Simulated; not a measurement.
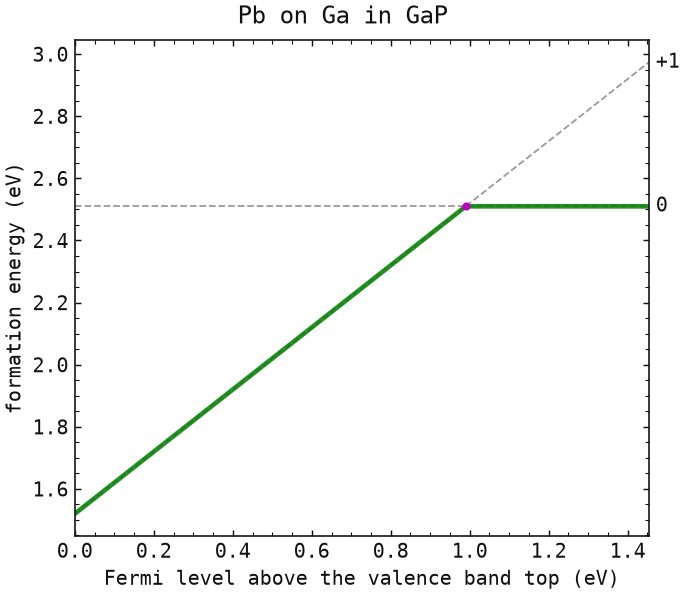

How it was computed, with an electronic-structure code: plane-wave DFT with PAW datasets, no spin-orbit coupling: charge states of a defect in a supercell, each relaxed, energies with the Fermi level at the host's valence band top, point-charge and alignment terms added, levels over that top; states with a carrier in a band of the host get no energy and no level, and a charge is named only where none of them lies lower; host gap over the whole zone. Level: PBEsol.

```
                setting                         value
host atoms in supercell                            32
            wave cutoff                        420 eV
                 k mesh                         2×2×2
                k shift  (0.5, 0.5, 0.5) (mesh steps)
                xc grid                             2
      gaussian smearing                       0.02 eV
     start displacement                           0 Å
   electrons started on               no chosen atoms
               host gap                      1.453 eV
```

Cell as given: a = 3.846 Å, b = 3.846 Å, c = 3.846 Å, α = 60.00°, β = 60.00°, γ = 60.00°; 2 atoms.

**Figure.** Formation energy of each charge state against the Fermi level for Pb on Ga in GaP. The thick line follows the lowest charge state; the axis spans the host's computed gap.

The stable charge changes at 0.99 eV (+1/0) above the valence band top. Of the charges run, the lowest is +1 at the valence band top, +1 at mid-gap and 0 at the conduction band bottom, 1.45 eV higher. With the Fermi level at mid-gap the formation energy is 2.2 eV against the elements' standard states.

Keep in mind: fractional moment from partly filled bands; no random start, atoms held to the supercell's symmetry; potential alignment in doubt; small supercell.

Wall-clock times with 32 atoms in the input: PBEsol single point, 5.8 s; PBEsol relaxation (2 runs), 20 to 54 s each. They ran on 8 threads of AMD EPYC 7B13 (Zen 3). Launch command: `dft run input.yaml --threads 8 --pin off --max-ram 16384MiB --backend cpu --events-out ev --progress --plain --runs-dir out`. Each time covers all that its run computed. The machines were shared, so the times are rough. The program was a development build.
